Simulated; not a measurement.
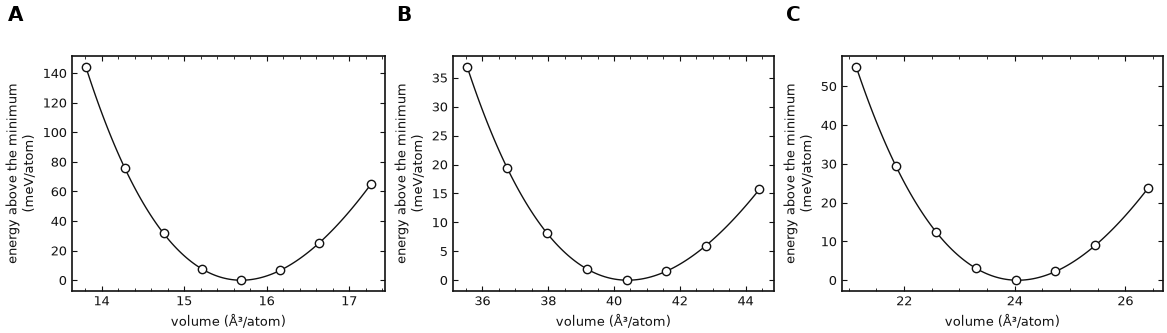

Each panel shows the energy above the minimum against volume for one of these solids: CsBr, Pm-3m (No. 221); MgTl, Pm-3m (No. 221); ScPd₃, Pm-3m (No. 221).

How it was computed, with an electronic-structure code: third-order Birch-Murnaghan fit to density functional energies at scaled volumes of the given relaxed cell, shape and atoms relaxed at each volume (as far as symmetry leaves them free); energies count from the fitted minimum; plane waves with PAW datasets, Γ-centred k mesh. Level: r2SCAN, no spin polarisation.

### Which panel belongs to which solid?

A is ScPd₃ (energy above the minimum from 0.0 meV/atom to 144.3 meV/atom, V0 15.69 Å³/atom, B0 159 GPa); B is CsBr (energy above the minimum from 0.0 meV/atom to 36.9 meV/atom, V0 40.42 Å³/atom, B0 15.4 GPa); C is MgTl (energy above the minimum from 0.0 meV/atom to 55.0 meV/atom, V0 24.05 Å³/atom, B0 39.1 GPa).

Timing: 24 of the runs behind this (inputs of 2 to 4 atoms) took 2.5 to 70 s of wall time each (median 11 s), on one thread of various Arm Neoverse and Intel Xeon processors. The hosts were shared, so the times are rough. The program was a development build.
